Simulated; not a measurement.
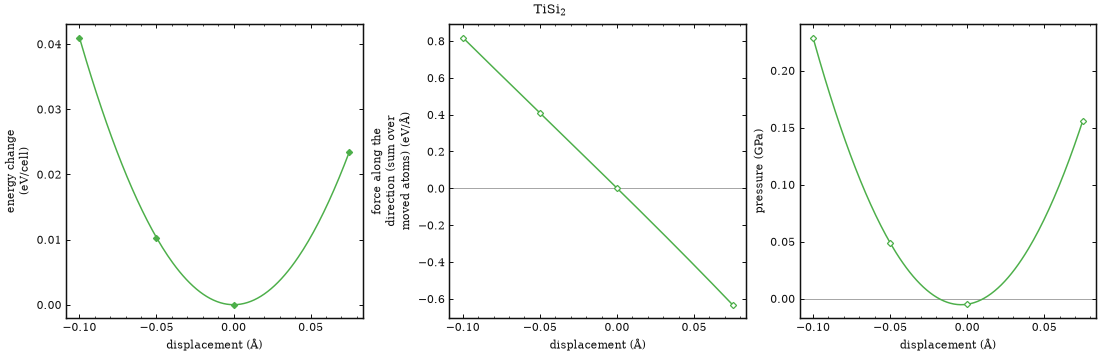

Plotted: energy change, force along the direction (sum over moved atoms) and pressure against displacement for TiSi₂, space group Fddd (No. 70).

The given structure:
```xyz
6
Lattice="0.0000 4.1352 4.2796 2.4039 0.0000 4.2796 2.4039 4.1352 0.0000" Properties=species:S:1:pos:R:3 pbc="T T T"
Ti    3.6058    6.2028    6.4194
Ti    2.4039    4.1352    4.2796
Si    1.2019    0.7181    2.1398
Si    1.2019    3.4171    2.1398
Si    2.4039    1.3495    4.2796
Si    2.4039    6.9208    4.2796
```

Calculation: one atom of a crystal moved along a line, all else fixed, by plane-wave density functional theory with PAW datasets, free energies less that of the undisturbed cell, pressure positive in compression; scalar-relativistic. Level: PBE, no spin polarisation.

```
       setting                                               value
   wave cutoff                                              420 eV
        k mesh                                            14×14×14
   occupations                                            Gaussian
smearing width                                             0.15 eV
       k shift                              (0, 0, 0) (mesh steps)
         start                                             relaxed
    moved atom                                                   3
     direction  (-0.4743, 0.2492, -0.8444) (Cartesian unit vector)
```

Question: Is the starting structure at a minimum along this coordinate?

Answer: Yes: the energy rises on both sides of the starting structure, which is therefore a minimum along this path.

Question: What does the force along the direction (sum over moved atoms) do across the range?

Answer: It falls from 0.82 eV/Å at displacement −0.100 Å to −0.63 eV/Å at 0.075 Å, and changes sign near 0.000 Å.

Cost: 4 of the runs behind this (PBE single point; inputs of 6 atoms) took 15 s to 1.9 min of wall time each, on one thread of AMD EPYC 9R45 (Zen 5). Launch command: `dft run input.yaml --threads 1 --pin off --max-ram 2560MiB --backend cpu --events-out ev --progress --plain --runs-dir out`. The hosts were shared, and the program was a development build.
